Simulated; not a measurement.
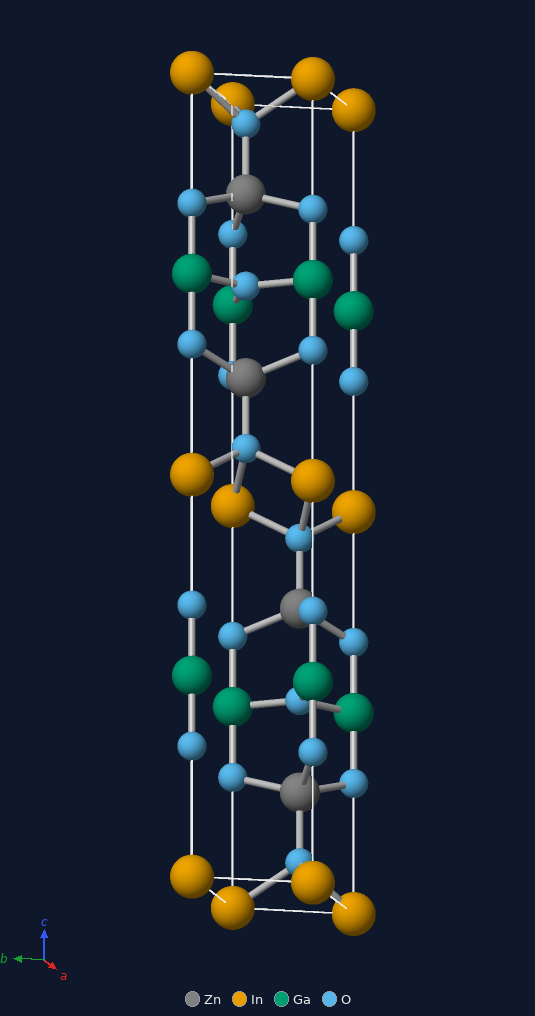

Drawn in the ball-and-stick manner and seen from a general direction. The conventional unit cell is drawn as a box.

Zn2InGaO5, space group P6_3/mmc (No. 194), a = 3.30 Å, b = 3.30 Å, c = 22.38 Å, α = 90.00°, β = 90.00°, γ = 120.00°.

The calculation used DFT r2SCAN, scalar-relativistic, plane waves, PAW, with a 500 eV plane-wave basis, 12×12×2 k-mesh, Gaussian smearing of 0.02 eV, no spin polarisation.

> What does the calculation say: metal or gapped?

A semiconductor at this level, with a gap of 1.82 eV on the k-mesh (the true edges may lie between mesh points, so the gap can be somewhat smaller).

The model was built from a structure listed in the Materials Project. Earlier steps of the study, as a rule a relaxation of our own, may have changed the cell and positions, so they can lie some per cent off the listed ones. The program was used for an electronic-structure calculation on it.

Run time: the run behind this (18 atoms in its input, 2 SCF iterations) took 35 s of wall time on 4 threads of Intel Xeon Platinum 8259CL (Skylake/Cascade Lake), with a peak memory of 1.8 GiB. The host was shared, so the time is rough. The program was a development build.
